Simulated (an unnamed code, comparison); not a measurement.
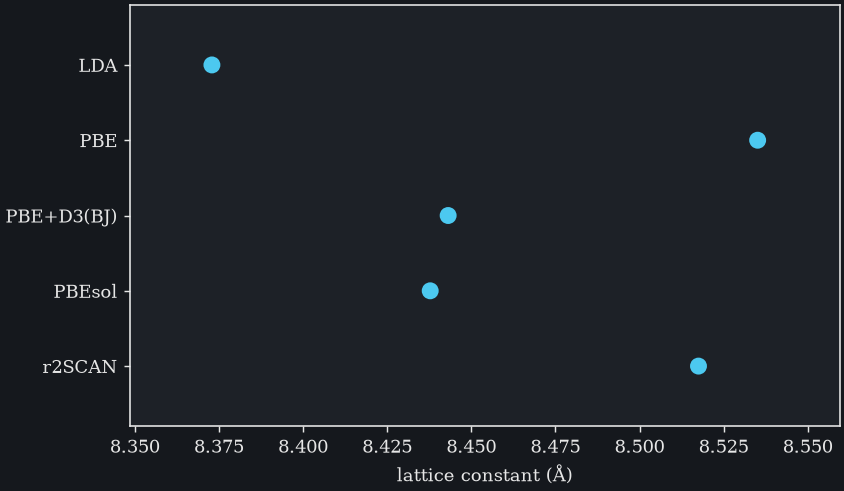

The plot gives the lattice constant a (P6_3/mcm, standard setting) of Zr₅Sn₃ (hexagonal Mn5Si3-type), space group P6_3/mcm (No. 193) by several levels of theory; the measured value is left out.

Computed with the unnamed code: density functional and related methods for the ideal system with static nuclei, beside a published experiment.

The measurement: powder XRD Rietveld refinement; arc-melted polycrystal.

Settings: LDA: 420 eV, k mesh 6×6×6, own relaxed cell; PBE: 420 eV, k mesh 6×6×6, own relaxed cell; PBE+D3(BJ): 420 eV, k mesh 6×6×6, own relaxed cell; PBEsol: 420 eV, k mesh 6×6×6, own relaxed cell; r2SCAN: 500 eV, k mesh 6×6×6, own relaxed cell.

What does the experiment give, and which level comes nearest?

The measured value is 8.4606 ± 0.0003 Å. Nearest: PBE+D3(BJ). From nearest to farthest: PBE+D3(BJ) 8.443 (−0.2 %); PBEsol 8.438 (−0.3 %); r2SCAN 8.518 (+0.7 %); PBE 8.535 (+0.9 %); LDA 8.373 (−1.0 %) (values in Å). The measurement lies within the span of the levels: LDA falls short and PBE overshoots, the usual pattern of over- and underbinding.

Keep in mind: about the measurement and the calculation: same cell edge of the same hexagonal phase; measured presumably near room temperature, computed with static nuclei.

Wall-clock times with 16 atoms in the input, where recorded: PBE single point, 5.9 s; PBE cell relaxation, 1.7 min; PBE+D3(BJ) cell relaxation, 1.8 min; PBEsol cell relaxation, 1.8 min; LDA cell relaxation, 1.9 min; r2SCAN cell relaxation, 2.9 min. They ran on 4 threads of Arm Neoverse V2. Each time covers all that its run computed. The hosts were shared with other jobs. The unnamed code was a development build.
